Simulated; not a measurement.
## Field-gradient calculation of KNbO3

System: KNbO3 (Pm-3m, 5 atoms in the cell).
Method: DFT LDA, scalar-relativistic, plane waves, PAW, no spin polarisation.

The structure derives from a Materials Project entry.

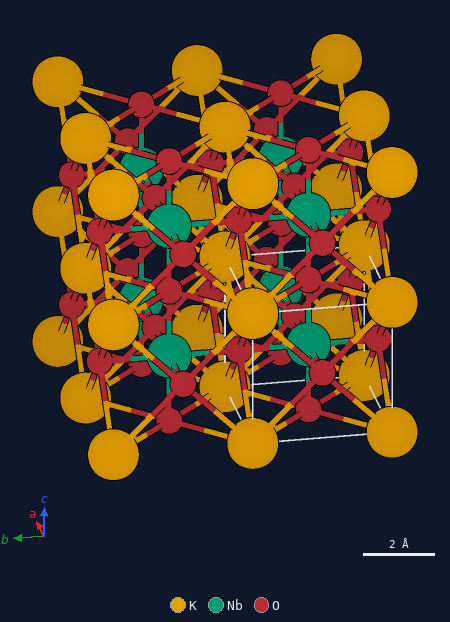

Fig. 1: The input geometry (ball-and-stick view of the cell of the calculation, repeated 2 × 2 × 2, seen at an oblique angle).

**Input**
```yaml
crystal:
  lattice:
    - [4.02918278, 0.0, 0.0]
    - [0.0, 4.02918278, 0.0]
    - [0.0, 0.0, 4.02918278]
  atoms:
    - { symbol: K, position: [0.0, 0.0, 0.0] }
    - { symbol: Nb, position: [0.5, 0.5, 0.5] }
    - { symbol: O, position: [0.0, 0.5, 0.5] }
    - { symbol: O, position: [0.5, 0.0, 0.5] }
    - { symbol: O, position: [0.5, 0.5, 0.0] }
basis:
  ecutwfc: 420
  ecutrho_ratio: 4
kpoints:
  mp_grid: { grid: [6, 6, 6] }
hamiltonian:
  xc: lda
scf:
  occupations: { method: gaussian, width: 0.05 }
output:
  forces: true
  stress: true
  eigenvalues: true
  populations: true
  efg:
    contact_densities: true
    quadrupole_moments_barn: { Nb: -0.32, O: -0.02558, K: 0.0603 }
```

Run on 2 threads of Intel Xeon (Granite Rapids), 32 GiB of memory available, shared host.

Launched with:
```bash
dft run input.yaml --threads 2 --pin off --max-ram 5120MiB --backend cpu --events-out ev --progress --plain --runs-dir out
```

**The program's output**
```
Nb: output.efg is read without spin–orbit coupling, which moves field gradients at and beside such atoms by some per cent and up to a factor of two; PAW files take it under magnetization.noncollinear and magnetization.spin_orbit
Engine: dft, x86_64-unknown-linux-gnu
Pseudopotentials: kind: paw
Pseudopotential: K, paw, valence charge 9, recommended cutoff 420 eV (normal), K.paw
Pseudopotential: Nb, paw, valence charge 13, recommended cutoff 420 eV (normal), Nb.paw
Pseudopotential: O, paw, valence charge 6, recommended cutoff 420 eV (normal), O.paw
Functional definition: SPW92
  exchange = slater_x
  correlation = pw_c
Crystal: 5 atoms, lattice volume = 65.411 Å³
Basis set: ecut = 420 eV, 1309 PW (Γ)
Bands: 25, of which v1, the nominal top of the filled ones, is band 20 counted from 1 (19 counted from 0)
Symmetry: 48 space group operations
Space group: Pm-3m (ITA 221), of the structure as read, at distance tolerance 4.0e-5 Å
k-points: 20 of 216
Non-local potential: K, projectors of the file, l = 0: 3, l = 1: 2, l = 2: 2
Non-local potential: Nb, projectors of the file, l = 0: 3, l = 1: 2, l = 2: 2, l = 3: 1
Non-local potential: O, projectors of the file, l = 0: 2, l = 1: 2, l = 2: 1
PAW form: soft (Blöchl's): semilocal exchange-correlation on the pseudo side does not see the compensation charge
PAW frozen core: K, regenerated for the run's functional, and the local potential with it (the file was generated under x = pbe(κ = 0.804, μ = 0.2195149727645171), c = pbe(β = 0.06672455060314922))
PAW frozen core: Nb, regenerated for the run's functional, and the local potential with it (the file was generated under x = pbe(κ = 0.804, μ = 0.2195149727645171), c = pbe(β = 0.06672455060314922))
PAW frozen core: O, regenerated for the run's functional, and the local potential with it (the file was generated under x = pbe(κ = 0.804, μ = 0.2195149727645171), c = pbe(β = 0.06672455060314922))
PAW one-centre angular grid: K, 110 points (default); XC on 64 Gauss nodes
PAW one-centre angular grid: Nb, 590 points (default); XC on 64 Gauss nodes
PAW one-centre angular grid: O, 110 points (default); XC on 64 Gauss nodes
Initial density: superposition of atomic densities (neutral atoms: chi_scale 0, normalization atom), corrected by the library's trained network
Initial wavefunctions: pseudopotential atomic-orbital guess
Functional: x = slater, c = lda
SCF iter   1: F=—  HF=-7610.209356 eV  |F-HF|=—  |Δ(HF+E_count)|=         —  Δρ=1.81e-2  dr2=1.94e-1  ethr=1.77e-3  ⟨swp⟩=5.8  Hψ=2408  notcnv=0
preconditioner: auto → Resta (q_TF=auto, 2.514 Å⁻¹)  ε∞=5.4  [insulator: Δε(μ)=1.199 eV  Ē_g=11.965 eV  σ=0.050 eV  W_gap=1.00  n_scr=18 (ndim 8)  ℏωp=25.1 eV  f_vac=0.016  D(μ)=0.00/eV (n_scr^D=0)  ε∞_Penn≈5.4]
SCF iter   2: F=—  HF=-7610.173835 eV  |F-HF|=—  |Δ(HF+E_count)|=   3.55e-2  Δρ=7.62e-3  dr2=3.09e-2  ethr=4.85e-4  ⟨swp⟩=2.0  Hψ=923  notcnv=0  defer=20
SCF iter   3: F=—  HF=-7610.167749 eV  |F-HF|=—  |Δ(HF+E_count)|=   6.09e-3  Δρ=2.88e-3  dr2=3.94e-3  ethr=7.71e-5  ⟨swp⟩=2.0  Hψ=749  notcnv=0  defer=20
SCF iter   4: F=—  HF=-7610.166529 eV  |F-HF|=—  |Δ(HF+E_count)|=   1.22e-3  Δρ=3.72e-4  dr2=8.54e-5  ethr=9.84e-6  ⟨swp⟩=2.7  Hψ=854  notcnv=0  defer=20
SCF iter   5: F=—  HF=-7610.166530 eV  |F-HF|=—  |Δ(HF+E_count)|=   3.46e-7  Δρ=6.75e-5  dr2=5.60e-6  ethr=2.14e-7  ⟨swp⟩=2.3  Hψ=763  notcnv=0  defer=20
SCF iter   6: F=—  HF=-7610.166529 eV  |F-HF|=—  |Δ(HF+E_count)|=   3.35e-7  Δρ=2.43e-5  dr2=5.47e-7  ethr=1.40e-8  ⟨swp⟩=2.3  Hψ=685  notcnv=0  defer=20
SCF iter   7: F=-7610.166529 eV  HF=-7610.166529 eV  |F-HF|=4.71e-9  |Δ(HF+E_count)|=   5.04e-8  Δρ=4.06e-6  dr2=1.34e-8  ethr=2.50e-10  ⟨swp⟩=8.2  Hψ=2086  notcnv=0
SCF 1 converged in 7 iterations: F = -7610.166529 eV  dr2 = 1.34e-8
  greatest PAW one-centre occupation: 0.998 electrons in one spin orbital (limit 2), on the Nb atom at site 1 (counted from 0), in its partial waves of l = 0
SCF converged after 7 iterations
Free energy (F): -7610.166529 eV
Harris-Foulkes:  -7610.166529 eV  (|F-HF|=4.71e-9)
Internal energy: -7610.166529 eV  (E = F + TS)
E sigma→0 (E₀):  -7610.166529 eV
Fermi energy:    8.477215 eV
--- Per-component energies (eV) ---
  E_band       = -242.938024
  E_kinetic    = 1167.216388
  E_local      = -2405.504265  (includes V_loc(G=0)·N_el)
  E_nonlocal   = 282.847288
  E_hartree    = 808.342358
  E_xc         = -524.782917
  E_vxc        = -655.636250  (∫ρ·V_xc dr)
  E_paw        = -4146.556488  (= ΣΔE_a)
  E_vpaw       = -248.553810  (= ΣTr[D̂ρ^β])
  E_aug_tail   = 0.007356  (compensation charges beyond the density's cutoff)
  E_ewald      = -2792.710208
  E_core_change = 0.973959  (= ΣΔE_core)
  E_smearing   = -0.000000  (= −TS)
  E_closure    = 0.000000  (closes the sum)
  Σ components = -7610.166529   (vs F -7610.166529, Δ=0.00e0)
--- Forces (eV/Å), atoms counted from 1 ---
  atom   1  K     -0.00000000    -0.00000000     0.00000000
  atom   2  Nb     0.00000000    -0.00000000     0.00000000
  atom   3  O      0.00000000     0.00000000     0.00000000
  atom   4  O      0.00000000    -0.00000000     0.00000000
  atom   5  O      0.00000000    -0.00000000    -0.00000000
  max |Σ_I F_I| component: 5.49e-29 eV/Å
--- Stress (GPa, compression-positive) ---
      -10.287489      -0.000000       0.000000
        0.000000     -10.287489       0.000000
        0.000000       0.000000     -10.287489
  P = ⅓ Tr σ = -10.2875 GPa (-102.875 kbar)
--- PAW observables at the nuclei: V_zz in 10²¹ V/m², potentials from the cell's mean, atoms counted from 1 ---
  atom   1  K  V_zz =    -0.000000   η = 0.0000   by run symmetry: forbidden   C_q = -0.0000 MHz
            electrostatic potential = -2070.139088 V   contact ρ = 34516.637289 e/Å³
  atom   2  Nb V_zz =    -0.000000   η = 0.0000   by run symmetry: forbidden   C_q = +0.0000 MHz
            electrostatic potential = -6133.224547 V   contact ρ = 538593.695271 e/Å³
  atom   3  O  V_zz =    +1.489679   η = 0.0000   by run symmetry: allowed   C_q = -0.9214 MHz
            electrostatic potential = -624.106618 V   contact ρ = 2125.189362 e/Å³
  atom   4  O  V_zz =    +1.489679   η = 0.0000   by run symmetry: allowed   C_q = -0.9214 MHz
            electrostatic potential = -624.106618 V   contact ρ = 2125.189362 e/Å³
  atom   5  O  V_zz =    +1.489679   η = 0.0000   by run symmetry: allowed   C_q = -0.9214 MHz
            electrostatic potential = -624.106618 V   contact ρ = 2125.189362 e/Å³
--- Band table (eV; the first three rows and the last of 20) ---
  k-point 0: bands = ["-47.0201", "-23.1504", "-23.1504", "-23.1504", "-19.1844", "-9.0711", "-8.5995", "-8.5995", "-2.9337", "-2.9337", "-2.9337", "5.4941", "5.4941", "5.4941", "6.7056", "6.7056", "6.7056", "7.0918", "7.0918", "7.0918", "9.1991", "9.1991", "9.1991", "12.9996", "12.9996"]
  k-point 1: bands = ["-47.0196", "-23.1812", "-23.1493", "-23.1493", "-19.1777", "-9.0216", "-8.5938", "-8.4391", "-2.9247", "-2.9247", "-2.8988", "4.8567", "5.4488", "5.4488", "6.2936", "6.2936", "6.4478", "6.5858", "6.9887", "6.9887", "9.2272", "9.9695", "9.9695", "13.0040", "13.9320"]
  k-point 2: bands = ["-47.0187", "-23.2419", "-23.1470", "-23.1470", "-19.1642", "-9.0203", "-8.5822", "-7.9727", "-2.9066", "-2.9066", "-2.8284", "3.4063", "5.3194", "5.3194", "5.7441", "5.7441", "5.8495", "6.3607", "6.9200", "6.9200", "9.2849", "11.2076", "11.2076", "13.0119", "15.0345"]
  k-point 19: bands = ["-47.0148", "-23.2593", "-23.2593", "-23.2593", "-19.1315", "-7.6680", "-7.6680", "-7.6680", "-3.1853", "-3.1853", "-3.1853", "2.5008", "2.5008", "3.2312", "3.9095", "3.9095", "3.9095", "7.7553", "7.7553", "7.7553", "12.9487", "12.9487", "12.9487", "16.4312", "16.4312"]
--- Löwdin populations: 5 sites ---
  site symbol       q [e]
     0      K      8.2009
     1     Nb     11.5535
     2      O      6.6780
     3      O      6.6780
     4      O      6.6780
  spilling = 0.005293 (of n_electrons = 40.000000)
```

**File populations.tsv**
```
# site	symbol	l	j	q
# orbitals = lowdin
# n_electrons = 40.000000
# spilling = 0.005293
0	K	0_3S	-	1.976895
0	K	0_4S	-	0.253004
0	K	1_3P	-	5.970969
1	Nb	0_4S	-	1.910894
1	Nb	0_5S	-	0.460719
1	Nb	1_4P	-	5.979647
1	Nb	2_4D	-	3.202207
2	O	0_2S	-	1.739616
2	O	1_2P	-	4.938371
3	O	0_2S	-	1.739616
3	O	1_2P	-	4.938371
4	O	0_2S	-	1.739616
4	O	1_2P	-	4.938371
```

**Results in brief**

```tsv
quantity	value
outcome	converged
space group (tolerance 0.01 Å)	Pm-3m (221)
electrons treated	40
free energy	−7610.1665 eV
Fermi energy	8.477 eV
gap on the k-point mesh	1.44 eV
pressure	−10.29 GPa
field gradient V_zz (10²¹ V/m²)	K 0.0000, Nb 0.0000, O 1.49, O 1.49, O 1.49
largest force (length of the vector)	under 0.001 eV/Å
wall time	1.5 s (CPU time 2.5 s)
peak memory	0.46 GiB
```

Warnings of the run: the field gradients leave out spin–orbit coupling. The cell is under a tension of 10.3 GPa at this level, so it is not at its equilibrium volume.
